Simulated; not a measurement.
Structure data:

```yaml
crystal:
  lattice:
    - [2.69983, 0.00000, 0.00000]
    - [0.00000, 2.69983, 0.00000]
    - [0.00000, 0.00000, 2.69983]
  atoms:
    - { symbol: Zn, position: [0.50000, 0.50000, 0.50000] }
    - { symbol: Ni, position: [0.00000, 0.00000, 0.00000] }
```

**What crystal do these data define?**

This is ZnNi. It is primitive cubic, space group Pm-3m (No. 221). Its structure type: caesium chloride (CsCl, B2) type. In the cell are 1 Zn, 1 Ni, which makes 1 formula unit. Each Zn atom is coordinated by eight Ni in a cubic arrangement at 2.34 Å. Each Ni atom is coordinated by eight Zn in a cubic arrangement at 2.34 Å. Some metal-metal contacts may not be counted. The bonds build a three-dimensional framework.

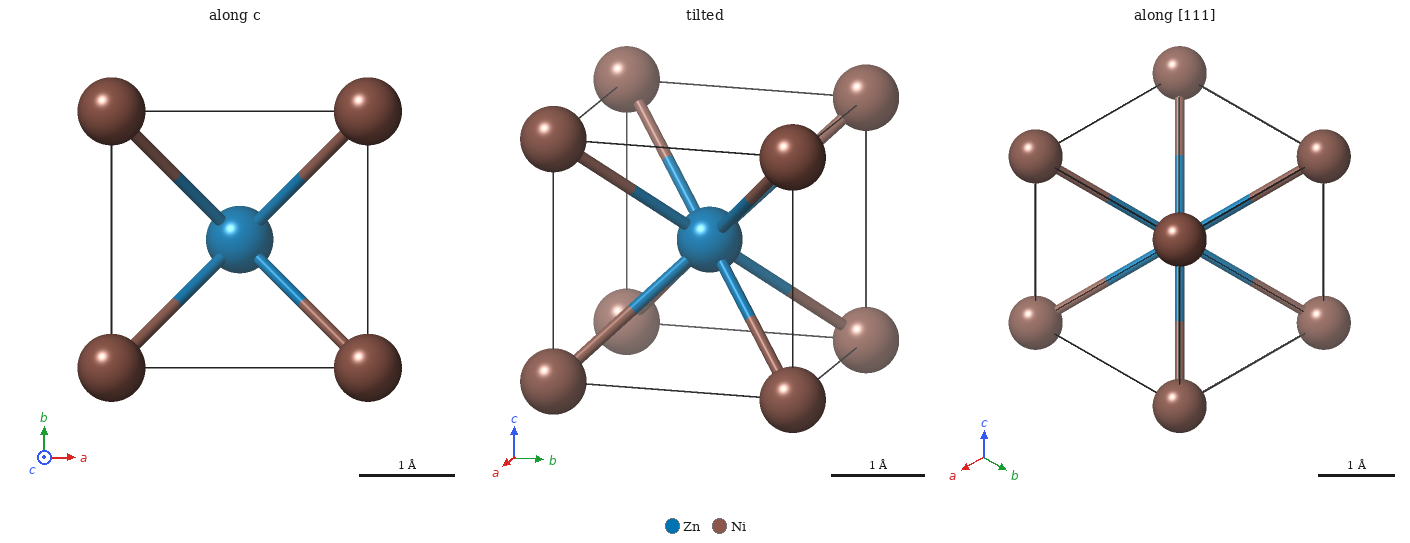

Ball-and-stick model, viewed along the c axis, slightly off an axis and along [111]. The parallelepiped is the conventional unit cell. Colours: zinc blue, nickel brown.

The cell started as a structure as deposited in the Crystallography Open Database. The cell was then strained or its atoms displaced on purpose. It went into a calculation with the program.

At this level of theory the cell isn't at rest (compressed, at 50 GPa), so its distances can differ from those at equilibrium, the more so the softer the solid.

Time and hardware: the run behind this (2 atoms in its input) took 7.6 s of wall time on one thread of Arm Neoverse V1, with a peak memory of 0.31 GiB. Launch command: `dft run input.yaml --threads 1 --pin off --max-ram 3072MiB --backend cpu --events-out ev --progress --plain --runs-dir out`. The host was shared, and the program was a development build.
